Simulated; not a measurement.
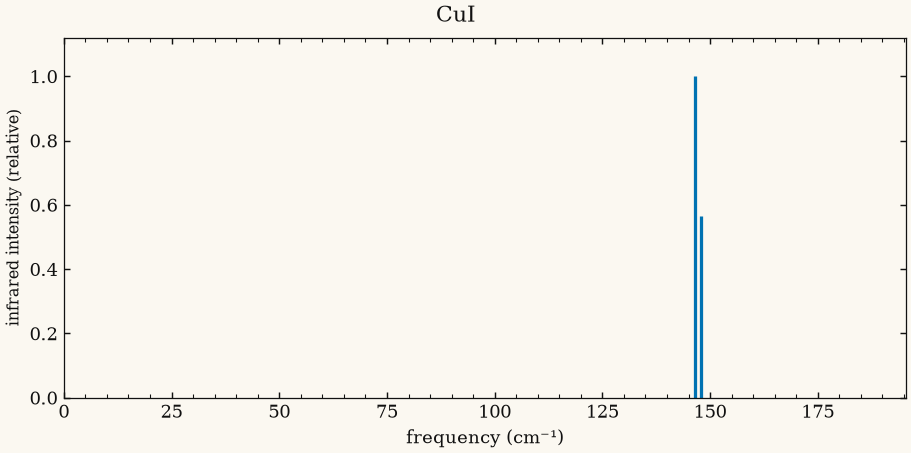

Calculation: perturbation theory at the zone centre of a relaxed insulator, optical modes (intensities summed over a level), dielectric tensors and Born charges, a negative frequency is imaginary, spin-unpolarised plane waves. Level: PBEsol.

| setting | value |
| --- | --- |
| periodic directions | 3 |
| potentials | PAW |
| wave cutoff | 420 eV |
| k mesh | 6×6×4 |

The given structure:
```xyz
4
Lattice="4.1876 0.0000 0.0000 -2.0938 3.6266 0.0000 0.0000 0.0000 6.8968" Properties=species:S:1:pos:R:3 pbc="T T T"
Cu    2.0938    1.2089    6.0259
Cu    0.0000    2.4177    2.5775
I     2.0938    1.2089    3.4572
I     0.0000    2.4177    0.0088
```

Caption: Infrared spectrum of the zone-centre phonons for CuI, space group P6_3mc (No. 186). The spectrum is scaled to its strongest line. These are zero-field (TO) frequencies; inactive modes don't show.

The strongest infrared line is at 146.6 cm⁻¹, followed by 147.8 (56 % of it).

Caveats: response not fully shown to be converged on the k mesh.

Input of the run:
```
crystal:
  lattice:
    - [4.1876347971, 0.0, 0.0]
    - [-2.0938173985, 3.626598116, 0.0]
    - [0.0, 0.0, 6.8967650601]
  atoms:
    - { symbol: Cu, position: [0.6666666667, 0.3333333333, 0.8737252541] }
    - { symbol: Cu, position: [0.3333333333, 0.6666666667, 0.3737252541] }
    - { symbol: I, position: [0.6666666667, 0.3333333333, 0.5012747459] }
    - { symbol: I, position: [0.3333333333, 0.6666666667, 0.0012747459] }
kpoints:
  mp_grid: { grid: [6, 6, 4] }
hamiltonian:
  xc: pbesol
scf:
  occupations: { method: fixed }
phonons:
  method: dfpt
  dielectric: true
  qpoints: [[0, 0, 0]]
  rigid_motions: translations
```

Launched with:
```bash
dft run input.yaml --threads 2 --pin off --max-ram 20275MiB --backend cpu --events-out ev --progress --plain --runs-dir out
```

Time and hardware: the PBEsol phonon run behind this took 2.2 min of wall time on 2 threads of AMD EPYC 7R13 (Zen 3), with a peak memory of 1.3 GiB. The host was shared, and the program was a development build.
